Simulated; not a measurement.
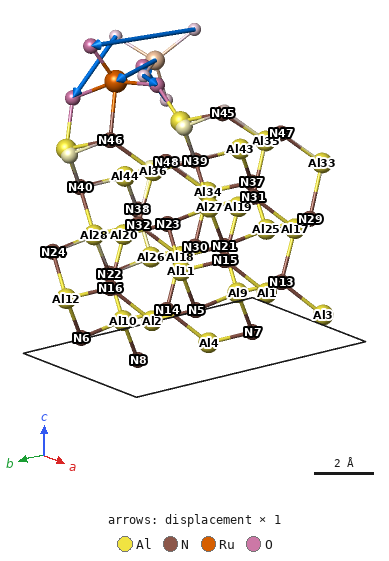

This is a constrained relaxation of a slab of composition Al24RuN24O4 (cut from the P6_3mc phase). The starting structure is drawn faded, the final one solid; blue arrows show the displacements, at their true length.

Style: ball-and-stick. Shown: the cell of the calculation, outlined in the plane, without the vacuum (origin shifted), from a free direction.

Case: 1 RuO4 a cell, flat, over a top N site. The slab is the (1 0 0) face of AlN with RuO4 on it. 24 atoms are held fixed.

The calculation used DFT PBE+D3(BJ), scalar-relativistic, plane waves, PAW. Set-up: plane-wave cutoff 420 eV; k-point mesh 3 × 2 × 1; occupations gaussian; smearing width 0.05 eV; no spin polarisation; dipole correction; atoms relaxed in a fixed cell; force threshold 0.04 eV/Å; at most 100 steps.

Atoms of which element are displaced furthest, and by how much?

Answer. Oxygen: up to 4.26 Å, against 2.17 Å for ruthenium.

What did the optimiser do to the structure, and how much energy did it gain?

Answer. An O atom moves most: 4.26 Å at 73° to the normal (−c side). By element the largest moves are O 4.26 Å, Ru 2.17 Å, Al 0.27 Å, N 0.10 Å. The lattice vectors keep their values. Some distances before and after: Al–O 4.662 → 1.797 Å, N–Ru 3.690 → 2.071 Å, Al–O 3.267 → 1.822 Å, O–Ru 1.710 → 1.888 Å. New near contacts form, among them: Al–O (3.27 → 1.82 Å), Al–O (4.66 → 1.80 Å), N–Ru (3.69 → 2.07 Å). Bond angles that change, for instance: O–Ru–O 109.5° → 158.0°, O–Ru–O 109.5° → 95.1°, O–Ru–O 109.5° → 96.4°. The energy falls by 3.193 eV per cell of the calculation in 38 geometry steps. Largest force component left free by the constraints: 2.3 eV/Å at the start, 0.015 eV/Å at the end.

Limits of the set-up: the periodic images lie only 6.2 Å apart, so the values are limited by the cell's size.

Timing: the PBE+D3(BJ) relaxation behind this (53 atoms in its input) took 40 min (wall time) on 4 threads of Arm Neoverse V2, with a peak memory of 4.2 GiB. The command was `dft run input.yaml --threads 4 --pin off --max-ram 10240MiB --backend cpu --events-out ev --progress --plain --runs-dir out`. The host was shared, and the program was a development build.
